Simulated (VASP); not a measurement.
Electronic-structure run, with input and output: GaN (part 2 of 2)

Continued. System: GaN (P6₃mc, 4 atoms in the cell). Method: Kohn-Sham DFT of a periodic cell, PBE, VASP PAW PBE potentials, recommended, no spin polarisation (VASP 6.6.1); cutoff 520 eV, 12×12×6 k-mesh, Gaussian smearing of 0.02 eV. The structure derives from an entry of the Crystallography Open Database.

Geometry of the input (Å; fractional positions):
```
3.2189  0.0000  0.0000
-1.6094  2.7876  0.0000
0.0000  0.0000  5.2446
Ga 0.3333  0.6667  0.9991
Ga 0.6667  0.3333  0.4991
N  0.3333  0.6667  0.3759
N  0.6667  0.3333  0.8759
```

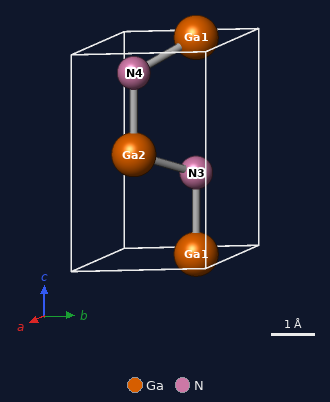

Figure 1. The structure (ball-and-stick view of the cell of the calculation, seen slightly off an axis; atoms are numbered from 1 in the order of the input). An atom can appear more than once, as a periodic image.

**Parts of OUTCAR, continued**
```
   k-points           NKPTS =     76   k-points in BZ     NKDIM =     76   number of bands    NBANDS=     22
   number of dos      NEDOS =    301   number of ions     NIONS =      4
   total plane-waves  NPLWV =  23040
   dimension x,y,z NGX =    24 NGY =   24 NGZ =   40
   dimension x,y,z NGXF=    48 NGYF=   48 NGZF=   80
   ions per type =               2   2
   NGX,Y,Z   is equivalent  to a cutoff of  12.40, 12.40, 12.68 a.u.
   NGXF,Y,Z  is equivalent  to a cutoff of  24.79, 24.79, 25.36 a.u.
 SYSTEM =  GaN
   PREC   = accura    normal or accurate (medium, high low for compatibility)
   ISTART =      0    job   : 0-new  1-cont  2-samecut
   ICHARG =      2    charge: 1-file 2-atom 10-const
   ISPIN  =      1    spin polarized calculation?
   LNONCOLLINEAR =      F non collinear calculations
   LSORBIT =      F    spin-orbit coupling
   LASPH  =      T    aspherical Exc in radial PAW
   ENCUT  =  520.0 eV  38.22 Ry    6.18 a.u.   5.98  5.98  9.75*2*pi/ulx,y,z
   NELM   =     80;   NELMIN=  2; NELMDL= -5     # of ELM steps
   EDIFF  = 0.1E-06   stopping-criterion for ELM
   LREAL  =      F    real-space projection
   EDIFFG = 0.1E-05   stopping-criterion for IOM
   NSW    =      0    number of steps for IOM
   IBRION =     -1    ionic relax: 0-MD 1-quasi-New 2-CG
   NFREE  =      0    steps in history (QN), initial steepest desc. (CG)
   ISIF   =      2    stress and relaxation
   ISYM   =      2    0-nonsym 1-usesym 2-fastsym
   POTIM  = 0.5000    time-step for ionic-motion
   TEBEG  =    0.0;   TEEND  =   0.0 temperature during run
   PSTRESS=    0.0 pullay stress
   NELECT =      36.0000    total number of electrons
   NUPDOWN=      -1.0000    fix difference up-down
   EMIN   =  10.00;   EMAX   =-10.00  energy-range for DOS
   EFERMI =   0.00;   METHOD = LEGACY
   ISMEAR =     0;   SIGMA  =   0.02  broadening in eV -4-tet -1-fermi 0-gaus
   EFERMI_NEDOS =   21; number of points for ismear=-14 and -15
   IALGO  =     38    algorithm
   IMIX   =      4    mixing-type and parameters
     AMIX     =   0.20;   BMIX     =  1.00
     AMIX_MAG =   0.80;   BMIX_MAG =  1.00
  volume/ion in A,a.u.               =      11.77        79.39
  Fermi-wavevector in a.u.,A,eV,Ry     =   1.497240  2.829374 30.500573  2.241729
  Thomas-Fermi vector in A             =   2.609154
   LORBIT       =      0    0 simple, 1 ext, 2 COOP (PROOUT), +10 PAW based schemes
   GGA     = PE    functional components
   LHFCALC =     F    Hartree Fock is set to
   AEXX    =    0.0000 exact exchange contribution
   IVDW    =     0    specifies the selected vdW correction
   LEPSILON=     F    determine dielectric tensor
   LRPA    =     F    only Hartree local field effects (RPA)
 non-spin polarized calculation
 Gauss-broadening in eV      SIGMA  =   0.02
  energy-cutoff  :      520.00
  volume of cell :       47.06
 maximum number of plane-waves:      1292
 NGX is ok and might be reduce to    24
   NGX = 11   NGY = 11   NGZ = 19

 number of electron      35.9999957 magnetization

 Free energy of the ion-electron system (eV)
  ---------------------------------------------------
  ext. energy  EPLUGINS =         0.00000000
  ---------------------------------------------------
  free energy    TOTEN  =       -24.32789057 eV

  energy without entropy =      -24.32789057  energy(sigma->0) =      -24.32789057

 E-fermi :   5.1150     XC(G=0): -11.5120     alpha+bet :-13.0137

 val. band max:        5.0026979366   @ k =   0.0000   0.0000   0.0000
 cond. band min:       6.7142916078   @ k =   0.0000   0.0000   0.0000
 fundamental gap:      1.7115936712
 Fermi energy:         5.1149888471

 k-point     1 :       0.0000    0.0000    0.0000
  band No.  band energies     occupation
      1     -10.7279      2.00000
      2      -9.9067      2.00000
      3      -8.4177      2.00000
      4      -8.4033      2.00000
      5      -8.4033      2.00000
      6      -8.3477      2.00000
      7      -8.3477      2.00000
      8      -8.1736      2.00000
      9      -8.1736      2.00000
     10      -8.0837      2.00000
     11      -8.0837      2.00000
     12      -6.8475      2.00000
     13      -1.8553      2.00000
     14       4.0079      2.00000
     15       4.0079      2.00000
     16       4.9660      2.00000
     17       5.0027      2.00000
     18       5.0027      2.00000
     19       6.7143      0.00000
     20       9.0653      0.00000
     21      14.0210      0.00000
     22      14.7290      0.00000

 k-point     2 :       0.0833    0.0000    0.0000
  band No.  band energies     occupation
      1     -10.6637      2.00000
      2      -9.8910      2.00000
      3      -8.4118      2.00000
      4      -8.3941      2.00000
      5      -8.3797      2.00000
      6      -8.3405      2.00000
      7      -8.3352      2.00000
      8      -8.1788      2.00000
      9      -8.1743      2.00000
     10      -8.0942      2.00000
     11      -8.0823      2.00000
     12      -6.8005      2.00000
     13      -1.7596      2.00000
     14       3.5001      2.00000
     15       3.8680      2.00000
     16       4.3562      2.00000
     17       4.9015      2.00000
     18       4.9426      2.00000
     19       7.3127      0.00000
     20       9.5004      0.00000
     21      13.8504      0.00000
     22      14.2446      0.00000

 k-point     3 :       0.1667    0.0000    0.0000
  band No.  band energies     occupation
      1     -10.4901      2.00000
      2      -9.8527      2.00000
      3      -8.3895      2.00000
      4      -8.3716      2.00000
      5      -8.3262      2.00000
      6      -8.3009      2.00000
      7      -8.2936      2.00000
      8      -8.1929      2.00000
      9      -8.1723      2.00000
     10      -8.1161      2.00000
     11      -8.0786      2.00000
     12      -6.6687      2.00000
     13      -1.4845      2.00000
     14       2.3598      2.00000
     15       3.2688      2.00000
     16       3.5191      2.00000
     17       4.6931      2.00000
     18       4.7685      2.00000
     19       8.2579      0.00000
     20      10.3365      0.00000
     21      13.0281      0.00000
     22      13.7868      0.00000

 k-point     4 :       0.2500    0.0000    0.0000
  band No.  band energies     occupation
      1     -10.2655      2.00000
      2      -9.8112      2.00000
      3      -8.3665      2.00000
      4      -8.3493      2.00000
      5      -8.2878      2.00000
      6      -8.2544      2.00000
      7      -8.2086      2.00000
      8      -8.1791      2.00000
      9      -8.1588      2.00000
     10      -8.0738      2.00000
     11      -8.0680      2.00000
     12      -6.4827      2.00000
     13      -1.0844      2.00000
     14       1.1249      2.00000
     15       2.1506      2.00000
     16       3.0967      2.00000
     17       4.3225      2.00000
     18       4.5231      2.00000
     19       9.1074      0.00000
     20      10.7591      0.00000
     21      12.2604      0.00000
     22      13.3833      0.00000

 k-point     5 :       0.3333    0.0000    0.0000
  band No.  band energies     occupation
      1     -10.0690      2.00000
      2      -9.7814      2.00000
      3      -8.3542      2.00000
      4      -8.3380      2.00000
      5      -8.2610      2.00000
      6      -8.2097      2.00000
      7      -8.2073      2.00000
      8      -8.1784      2.00000
      9      -8.1313      2.00000
     10      -8.0681      2.00000
     11      -7.7347      2.00000
     12      -6.3154      2.00000
     13      -0.8195      2.00000
     14       0.2791      2.00000
     15       1.1575      2.00000
     16       2.7169      2.00000
     17       3.7934      2.00000
     18       4.2793      2.00000
     19       9.7117      0.00000
     20      10.5777      0.00000
     21      11.6383      0.00000
     22      13.2348      0.00000

 [... the levels of 18 k-points are left out ...]

 k-point    24 :       0.3333    0.0000    0.1667
  band No.  band energies     occupation
      1     -10.0330      2.00000
      2      -9.7848      2.00000
      3      -8.3581      2.00000
      4      -8.3289      2.00000
      5      -8.2750      2.00000
      6      -8.2171      2.00000
      7      -8.2118      2.00000
      8      -8.1653      2.00000
      9      -8.1284      2.00000
     10      -8.0740      2.00000
     11      -7.6844      2.00000
     12      -6.4741      2.00000
     13      -0.8472      2.00000
     14       0.4893      2.00000
     15       1.1357      2.00000
     16       2.8085      2.00000
     17       3.8820      2.00000
     18       4.1575      2.00000
     19       9.4374      0.00000
     20      10.6193      0.00000
     21      11.8869      0.00000
     22      13.0667      0.00000

 [... further k-points ...]

------------------------ aborting loop because EDIFF is reached ----------------------------------------

  FORCE on cell =-STRESS in cart. coord.  units (eV):
  Direction    XX          YY          ZZ          XY          YZ          ZX
  --------------------------------------------------------------------------------------
  -------------------------------------------------------------------------------------
  Total        0.0091872      0.0091872      0.0096653      0.0000000     -0.0000000      0.0000000
  in kB        0.3127805      0.3127805      0.3290599      0.0000000     -0.0000000      0.0000000
  external PRESSURE =       0.3182070 kB  Pullay stress =       0.0000000 kB

 VOLUME and BASIS-vectors are now :
 -----------------------------------------------------------------------------
  energy-cutoff  :      520.00
  volume of cell :       47.06
      direct lattice vectors                 reciprocal lattice vectors
     3.218888488  0.000000000  0.000000000     0.310666245  0.179363241  0.000000000
    -1.609444244  2.787639198  0.000000000     0.000000000  0.358726481  0.000000000
     0.000000000  0.000000000  5.244569788     0.000000000  0.000000000  0.190673409

 POSITION                                       TOTAL-FORCE (eV/Angst)
 -----------------------------------------------------------------------------------
     -0.00000      1.85843      5.24007         0.000000     -0.000000     -0.000136
      1.60944      0.92921      2.61779        -0.000000      0.000000     -0.000136
     -0.00000      1.85843      1.97121         0.000000     -0.000000      0.000136
      1.60944      0.92921      4.59350        -0.000000      0.000000      0.000136
 -----------------------------------------------------------------------------------
    total drift:                               -0.000011      0.000005     -0.001174

  FREE ENERGIE OF THE ION-ELECTRON SYSTEM (eV)
  ---------------------------------------------------
  free  energy   TOTEN  =       -24.3278905664 eV

  energy  without entropy=      -24.3278905664  energy(sigma->0) =      -24.32789057
```

**CONTCAR**
```
GaN
   1.00000000000000
     3.2188884879000002    0.0000000000000000    0.0000000000000000
    -1.6094442439000001    2.7876391981999999    0.0000000000000000
     0.0000000000000000    0.0000000000000000    5.2445697878999997
  Ga              N
     2     2
Direct
     0.3333333300000021    0.6666666699999979    0.9991422419515814
     0.6666666699999979    0.3333333300000021    0.4991422419515814
     0.3333333300000021    0.6666666699999979    0.3758577580484186
     0.6666666699999979    0.3333333300000021    0.8758577580484186

  0.00000000E+00  0.00000000E+00  0.00000000E+00
  0.00000000E+00  0.00000000E+00  0.00000000E+00
  0.00000000E+00  0.00000000E+00  0.00000000E+00
  0.00000000E+00  0.00000000E+00  0.00000000E+00
```

Run time: the PBE band structure behind this (4 atoms in its input) took 64 s of wall time on one MPI rank of Intel Xeon 6975P-C (Granite Rapids). Launch command: `mpirun -np 1 vasp_std > vasp.out`. The host was shared with other jobs, which can slow a run.
